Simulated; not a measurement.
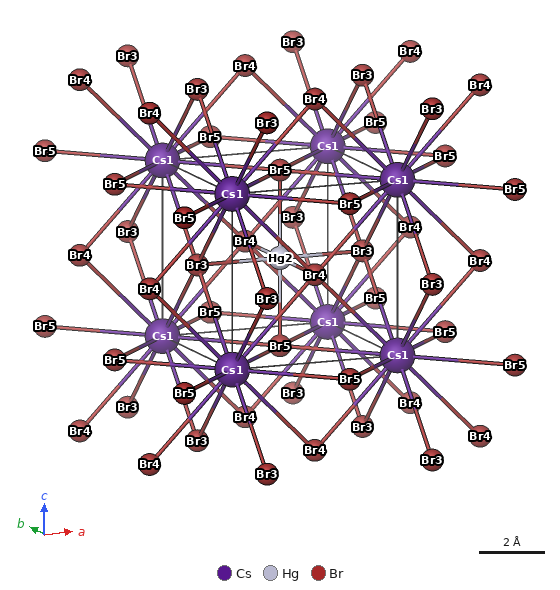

Reference structure: crystalline CsHgBr3 (set up in Pm-3m). Style: ball-and-stick. Shown: the cell of the calculation, slightly off an axis.

Theory: DFT PBEsol, scalar-relativistic, plane waves, PAW. Set-up: plane-wave cutoff 420 eV; k-point mesh 6 × 6 × 6; occupations gaussian; smearing width 0.1 eV; no spin polarisation.

Change: Equal strain along all axes, −3.0 %, is applied. Symmetry leaves the atoms no freedom, so this is a single point.

What does the calculation give for the changed structure?

Answer. The energy rises by 28.0 meV per atom. Pressure: 0.0 GPa before, 3.3 GPa after. All forces vanish by symmetry. Among the bonded contacts that change: Br–Cs 3.913 → 3.796 Å, Br–Hg 2.767 → 2.684 Å. The space group stays Pm-3m (No. 221).

The changed structure in the same view:

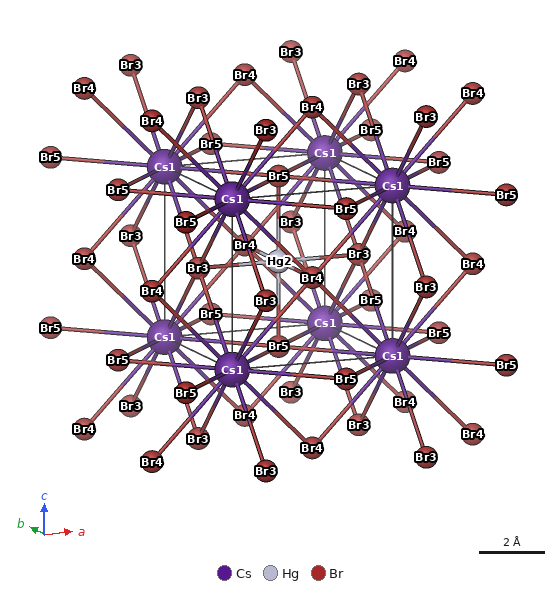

Cost: of two of the runs behind this (PBEsol single point; inputs of 5 atoms), the shorter took 5.5 s of wall time and the longer 6.3 s, on one thread of Arm Neoverse V1 or Intel Xeon Platinum 8175M (Skylake/Cascade Lake). The hosts were shared, and the program was a development build.
